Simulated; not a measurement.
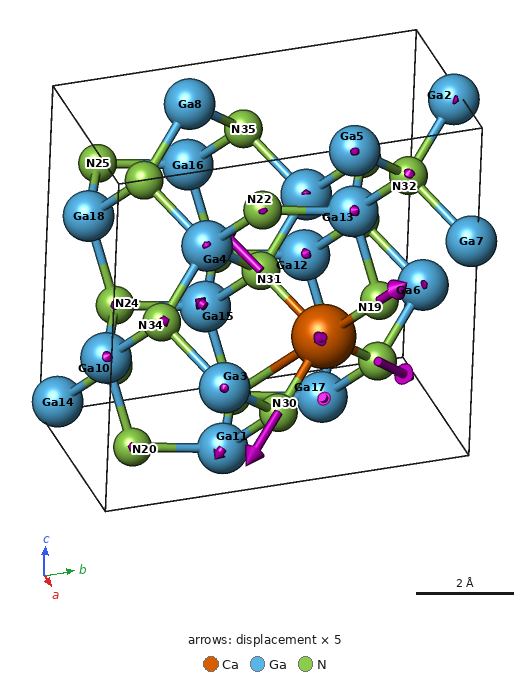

A relaxation of a defect cell of composition CaGa17N18. The starting structure is drawn; purple arrows show the displacements, 5 times their true length.

Style: ball-and-stick. Shown: the cell of the calculation (origin shifted), slightly off an axis.

Method: DFT PBE, scalar-relativistic, plane waves, PAW. Set-up: plane-wave cutoff 420 eV; k-point mesh 2 × 2 × 2; occupations gaussian; smearing width 0.02 eV; mesh shifted by (0.5, 0.5, 0.5); collinear spin; atoms relaxed in a fixed cell; force threshold 0.03 eV/Å; at most 40 steps.

Question: What happened in the run?

Answer: Over 4 geometry steps the energy falls by 2.390 eV per cell of the calculation. Largest force component: 4.9 eV/Å at the start, 0.022 eV/Å at the end. The largest moves, 0.28 Å, are those of N atoms. Largest moves by element: N 0.28 Å, Ca 0.07 Å, Ga 0.06 Å. The cell doesn't change. Some distances before and after: Ca–N 1.975 → 2.242 Å, Ca–N 1.967 → 2.225 Å, Ca–N 3.268 → 3.160 Å, Ga–N 1.967 → 1.911 Å. Among the angles between lasting bonds that change: N–Ga–N 109.8° → 101.8°, Ca–N–Ga 109.2° → 101.4°, Ca–N–Ga 109.8° → 102.9°. The run took 74 s on 8 threads of Arm Neoverse V2, on a shared host, peak memory 1.9 GiB.

Limits of the set-up: the k-point mesh may be coarse for a cell with partly filled bands; the periodic images lie only 7.7 Å apart, so the values are limited by the cell's size.
